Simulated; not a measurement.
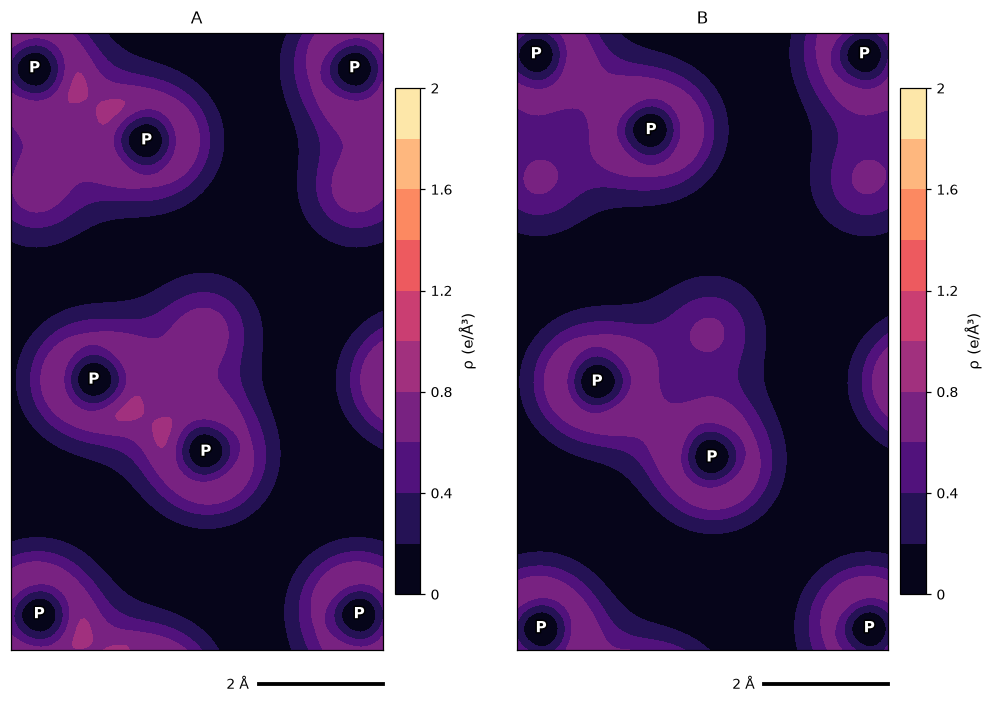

P. The valence electron density of two cells that differ in size and shape, on the (11̄0) plane of each (indices in the axes of the calculation cell), at one length scale and on one colour scale; one has 22.1 and the other 25.0 Å³ an atom.

Space group C2/m; a cell that goes back to a database of computed crystals (as listed there, or changed since), not necessarily the ambient phase.

Level of theory: DFT PBEsol, scalar-relativistic, plane waves, PAW.

The density is the valence pseudo-density of a PAW calculation; it isn't the true density close to the nuclei.

The larger cell:

```cif
data_structure
_symmetry_space_group_name_H-M 'P 1'
_symmetry_Int_Tables_number 1
_cell_length_a 6.1744
_cell_length_b 6.1744
_cell_length_c 5.2944
_cell_angle_alpha 90.368
_cell_angle_beta 90.368
_cell_angle_gamma 82.858
_cell_volume 200.27
loop_
_atom_site_label
_atom_site_type_symbol
_atom_site_fract_x
_atom_site_fract_y
_atom_site_fract_z
_atom_site_occupancy
P1 P 0.85127 0.85127 0.23756 1
P2 P 0.14873 0.14873 0.76244 1
P3 P 0.71918 0.71918 0.58554 1
P4 P 0.28082 0.28082 0.41446 1
P5 P 0.50160 0.77839 0.24938 1
P6 P 0.22161 0.49840 0.75062 1
P7 P 0.49840 0.22161 0.75062 1
P8 P 0.77839 0.50160 0.24938 1
```

The smaller cell: a = 5.873 Å, b = 5.873 Å, c = 5.162 Å, α = 90.36°, β = 90.36°, γ = 82.86°.

### Which panel shows the smaller cell, and what does the compression change?

Panel A is the smaller cell, by 12 % in volume. From the larger cell to the smaller, the shortest P–P contact goes from 2.22 to 2.15 Å, and the density at its midpoint from 0.7 to 0.78 e/Å³; the pressure goes from −2.8 to 6 GPa; the Kohn–Sham gap goes from 2.1 eV to 2.0 eV.

Of two timed runs behind this (PBEsol single point; inputs of 8 atoms), the shorter took 18 s of wall time and the longer 19 s, on 2 threads of Arm Neoverse V1. Launch command: `dft run input.yaml --threads 2 --pin off --max-ram 5120MiB --backend cpu --events-out ev --progress --plain --runs-dir out`. The hosts were shared, so the times are rough. The program was a development build.
